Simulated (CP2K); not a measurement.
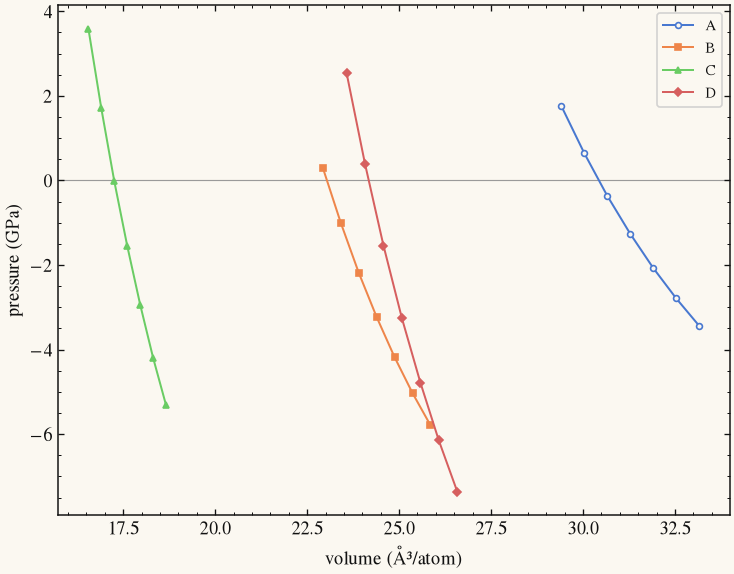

Plotted: pressure against volume, with one curve for each compound, for LaS, MgS, SnS and SnTe (all in space group Fm-3m (No. 225)). The labels are replaced by letters.

Calculation (CP2K 2026.2): DFT in Gaussian orbitals with a plane-wave density, no spin polarisation; energies at scaled volumes of the given cell, shape and fractions fixed, counted from the fit's minimum, third-order Birch-Murnaghan fit. Level: LDA.

- occupations: Fermi–Dirac
- potentials: GTH PADE with UZH TZVP basis

> Which letter stands for which compound?

A: SnTe; B: SnS; C: MgS; D: LaS.

Time and hardware: 4 timed runs behind this (LDA equation of state) took 64 s to 12 min of wall time each, on 1 to 2 threads of various Arm Neoverse and Intel Xeon processors. Shared hosts.
